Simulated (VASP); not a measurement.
Crystal: Ti₃InC, a cell listed in the Materials Project, as set up for an electronic-structure calculation.

```yaml
crystal:
  lattice:
    - [4.23556, 0.00000, 0.00000]
    - [0.00000, 4.23556, 0.00000]
    - [0.00000, 0.00000, 4.23556]
  atoms:
    - { symbol: In, position: [0.00000, 0.00000, 0.00000] }
    - { symbol: Ti, position: [0.00000, 0.50000, 0.50000] }
    - { symbol: Ti, position: [0.50000, 0.00000, 0.50000] }
    - { symbol: Ti, position: [0.50000, 0.50000, 0.00000] }
    - { symbol: C, position: [0.50000, 0.50000, 0.50000] }
```

**What does its first Brillouin zone look like, and which path through it is standard?**

It has a simple cubic lattice (cP; extended symbol cP2). The zone is a cube: 6 faces (6 with 4 edges), 12 edges, 8 vertices. Path: Γ–X–M–Γ–R–X | R–M.

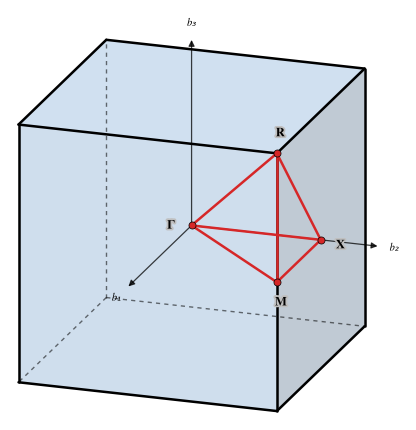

Labels and path follow the convention of Hinuma et al. (2017), as computed by seekpath; the arrows show the directions of the reciprocal primitive vectors b₁, b₂, b₃, in which coordinates are given; lengths include the factor 2π.

```tsv
point	k₁	k₂	k₃	length of k (1/Å)
Γ	0	0	0	0.000
R	1/2	1/2	1/2	1.285
M	1/2	1/2	0	1.049
X	0	1/2	0	0.742
```

Time and hardware: the PBE single point behind this (5 atoms in its input) took 36 s of wall time on one MPI rank of AMD EPYC 9R45 (Zen 5). Command: `mpirun -np 1 vasp_std > vasp.out`. The host was shared, so the time is rough.
